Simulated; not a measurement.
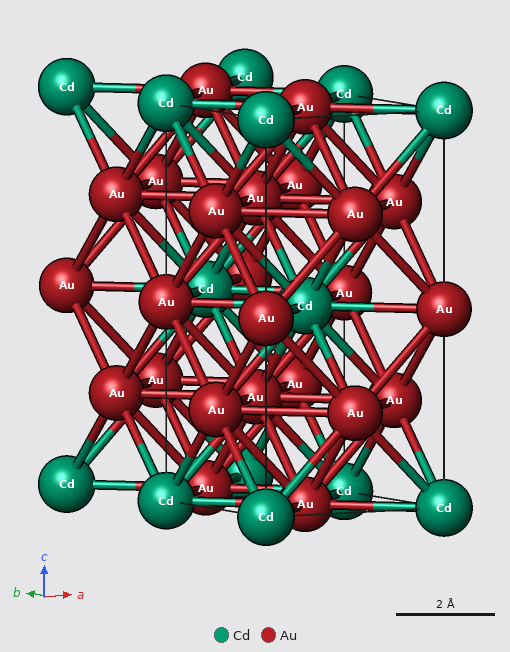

The starting point is a symmetric starting cell of CdAu₃. The picture is a ball-and-stick view of the conventional cell (2 times the calculation's cell), repeated 1 × 2 × 1 with one cell outlined, seen from a free direction. Lengths and directions refer to the drawn axes.

Computed with DFT PBE, scalar-relativistic, plane waves, PAW. Settings: plane-wave cutoff 420 eV; k-point mesh 14 × 14 × 14; occupations gaussian; smearing width 0.1 eV; no spin polarisation.

Change: All lengths are scaled by +3.6 % (volume +11.3 %), the atoms keeping their fractional coordinates. No relaxation follows. The starting cell wasn't computed here and needn't be at equilibrium, so the pressure needn't be due to the change alone.

Input
```yaml
crystal:
  lattice:
    - [-2.1763325243, 2.1763325243, 4.257917375]
    - [2.1763325243, -2.1763325243, 4.257917375]
    - [2.1763325243, 2.1763325243, -4.257917375]
  atoms:
    - { symbol: Cd, position: [0.0, 0.0, 0.0] }
    - { symbol: Au, position: [0.75, 0.25, 0.5] }
    - { symbol: Au, position: [0.25, 0.75, 0.5] }
    - { symbol: Au, position: [0.5, 0.5, 0.0] }
basis:
  ecutwfc: 420
kpoints:
  mp_grid: { grid: [14, 14, 14] }
hamiltonian:
  xc: pbe
scf:
  occupations: { method: gaussian, width: 0.1 }
output:
  forces: true
  stress: true
  eigenvalues: true
  populations: true
```

Q: What does the calculation give for the changed structure?

A: The pressure is −7.6 GPa (not all of it need come from the change, since the unchanged cell can be under pressure at this level too). All forces vanish by symmetry. Among the bonded contacts that change: Au–Cd 2.969 → 3.078 Å, Au–Au 2.969 → 3.078 Å, Au–Au 2.937 → 3.044 Å, Au–Cd 2.937 → 3.044 Å. The space group stays I4/mmm (No. 139).

Drawn alike, the variant:

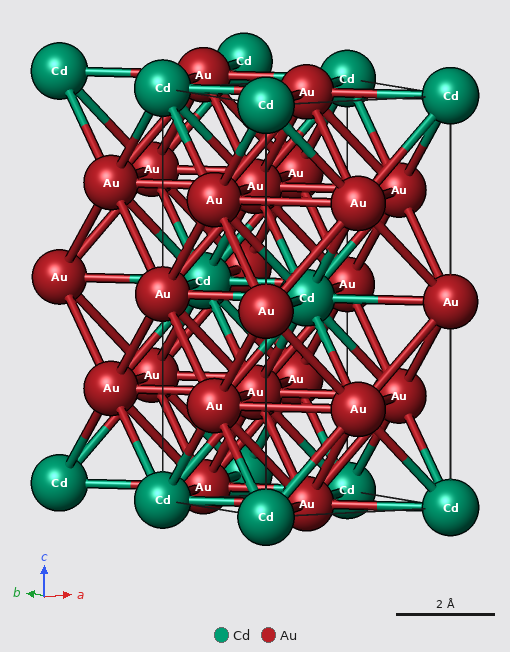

The PBE single point behind this (4 atoms in its input) took 50 s on one thread (processor not recorded). The program was a development build.
